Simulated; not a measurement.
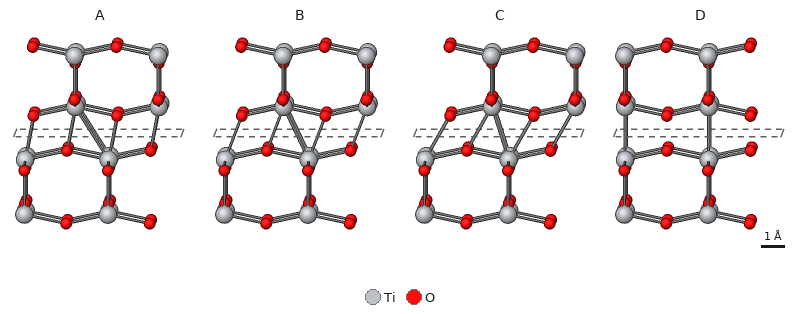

A scan of a crystal of TiO2 (I4_1/amd) along one coordinate. Style: ball-and-stick. Shown: the layers on both sides of the dashed plane, from the side, nearly along that plane.

All numbers below come from DFT PBEsol, scalar-relativistic, plane waves, PAW. Settings: plane-wave cutoff 420 eV; k-point mesh 7 × 7 × 3; occupations gaussian; smearing width 0.05 eV; no spin polarisation. Energies (free energies at the smearing named) are counted from the relaxed crystal.

Question: What is being scanned?

Answer: The crystal above a cut along the (0 0 1) plane of the conventional cell (between a plane of O below and one of O above, 1.58 Å apart) is slid rigidly by fractions of an in-plane lattice vector 3.77 Å long (a generalised stacking fault). In the frames the slip is 0.10 (A), 0.20 (B), 0.30 (C), 0.50 (D). One cut stands in each cell, which starts 9.5 Å high; nothing is relaxed, and the dashed outline marks the cut. Their energies are 741 mJ/m², 2781 mJ/m², 5286 mJ/m², 8732 mJ/m².

Run times: 6 of the runs behind this (PBEsol single point; inputs of 12 atoms) took 6.5 to 18 s of wall time each (median 12 s), on 2 threads of Intel Xeon Platinum 8259CL (Skylake/Cascade Lake). The hosts were shared, so the times are rough. The program was a development build.
